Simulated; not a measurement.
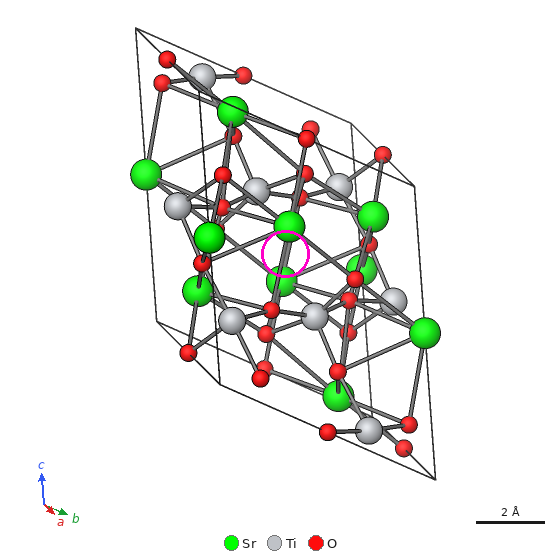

The figure gives a ball-and-stick picture of the atoms, viewed slightly off an axis. The supercell is drawn as a box. The host is SrTiO3, in a cell of 35 sites, and the cell is neutral. A ring marks the defect's site.

Question: Describe the defect.

Answer: An oxygen vacancy. Around the empty site lie two Ti at about 2.1 Å.

Run with DFT PBEsol, scalar-relativistic, plane waves, PAW and these settings: 420 eV cutoff, Brillouin-zone sampling on a 3×3×3 mesh, Gaussian smearing of 0.02 eV, collinear spins.

Question: Does the defect leave unpaired spin?

Answer: No net moment in this solution.

The atoms were relaxed in the host's cell with DFT PBEsol, scalar-relativistic, plane waves, PAW.

Time and hardware: the PBEsol relaxation behind this (34 atoms in its input) took 12 min of wall time on 8 threads of Arm Neoverse V1, with a peak memory of 3.5 GiB. The machine was shared, so the time is rough. The program was a development build.
